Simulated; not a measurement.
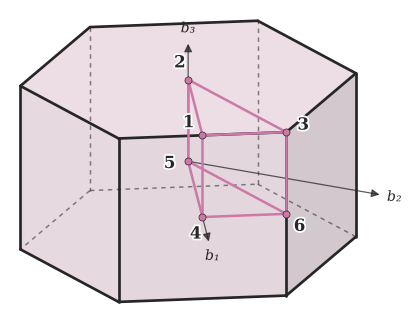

For Tl₂S, a calculation's input that goes back to an entry of the Crystallography Open Database (an earlier step may have relaxed or displaced it): the first Brillouin zone of a primitive hexagonal lattice (hP; extended symbol hP2) is drawn with its special points numbered. Symmetry computed with spglib at a tolerance of 0.002 Å; standard conventional cell.

a = 4.170 Å, b = 4.170 Å, c = 5.958 Å, α = 90.00°, β = 90.00°, γ = 120.00°.

Labels and path follow the convention of Hinuma et al. (2017), as computed by seekpath; the arrows show the directions of the reciprocal primitive vectors b₁, b₂, b₃, in which coordinates are given.

Q: Which special point is each number?

A:
```json
{"no.": "1", "label": "L", "coordinates": "(1/2, 0, 1/2)"}
{"no.": "2", "label": "A", "coordinates": "(0, 0, 1/2)"}
{"no.": "3", "label": "H", "coordinates": "(1/3, 1/3, 1/2)"}
{"no.": "4", "label": "M", "coordinates": "(1/2, 0, 0)"}
{"no.": "5", "label": "Γ", "coordinates": "(0, 0, 0)"}
{"no.": "6", "label": "K", "coordinates": "(1/3, 1/3, 0)"}
```

Run time: the HSE06 single point behind this (3 atoms in its input) needed 12 s (wall time) on 4 threads (processor not recorded). The command was `dft run input.yaml --threads 4 --pin off --max-ram 3686MiB --backend cpu --events-out ev --progress --plain --runs-dir out`. The program was a development build.
